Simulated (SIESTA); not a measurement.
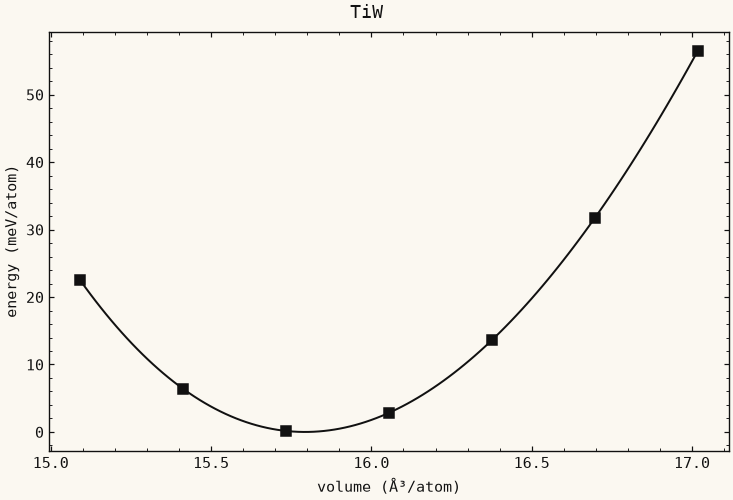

The figure shows the energy against volume for TiW, space group Cmmm (No. 65).

Starting cell:
```cif
data_structure
_symmetry_space_group_name_H-M 'P 1'
_symmetry_Int_Tables_number 1
_cell_length_a 2.7610
_cell_length_b 2.7610
_cell_length_c 4.4681
_cell_angle_alpha 90.000
_cell_angle_beta 90.000
_cell_angle_gamma 109.490
_cell_volume 32.11
loop_
_atom_site_label
_atom_site_type_symbol
_atom_site_fract_x
_atom_site_fract_y
_atom_site_fract_z
_atom_site_occupancy
W1 W 0.50000 0.50000 0.50000 1
Ti1 Ti 0.00000 0.00000 0.00000 1
```

How it was computed, with SIESTA 5.4.2: DFT in numerical atomic orbitals with pseudopotentials, no spin polarisation; energies at scaled volumes of the given cell, shape and fractions fixed, counted from the fit's minimum, third-order Birch-Murnaghan fit. Level: PBEsol.

k mesh 10×10×6; occupations Fermi–Dirac; smearing width 0.05 eV; potentials PseudoDojo 0.4 standard, converted to PSML, two zetas on semicore shells; program settings basis DZP, mesh cutoff 800 Ry.

This calculation gives: equilibrium volume 15.79 Å³/atom and bulk modulus 215 GPa.

Now Ti is replaced by Ta on all its sites, which gives TaW in the same structure. What happens?

The equilibrium volume rises from 15.79 to 16.64 Å³/atom (+5.4 %) and the bulk modulus rises from 215 to 276 GPa (+28 %).

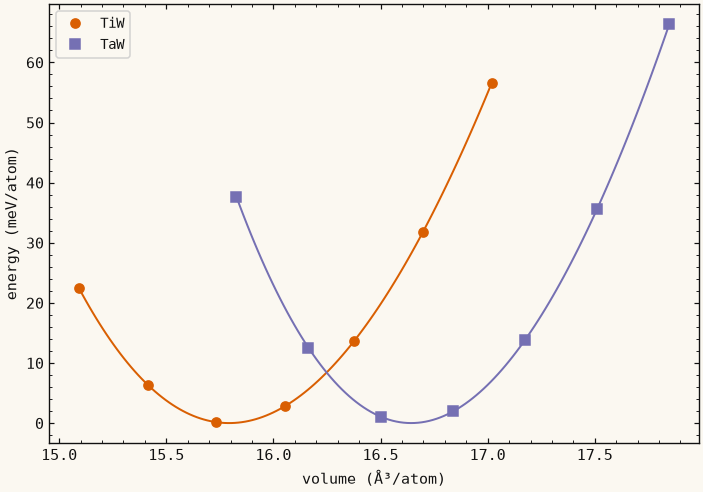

The two results together.

For both, limits of the calculation: mulliken charges of long orbitals; short basis over semicore shells; the atomic fractions, and in a volume scan the shape, are frozen while scaling, which makes layered, chain and framework solids too stiff.

V0 and the bulk modulus come from third-order Birch–Murnaghan fits.

Cost: of two timed runs behind this (PBEsol equation of state; inputs of 2 atoms), the shorter needed 7.1 min of wall time and the longer 8.8 min, on one thread of Arm Neoverse V2 or Intel Xeon 6975P-C (Granite Rapids). The hosts were shared with other jobs.
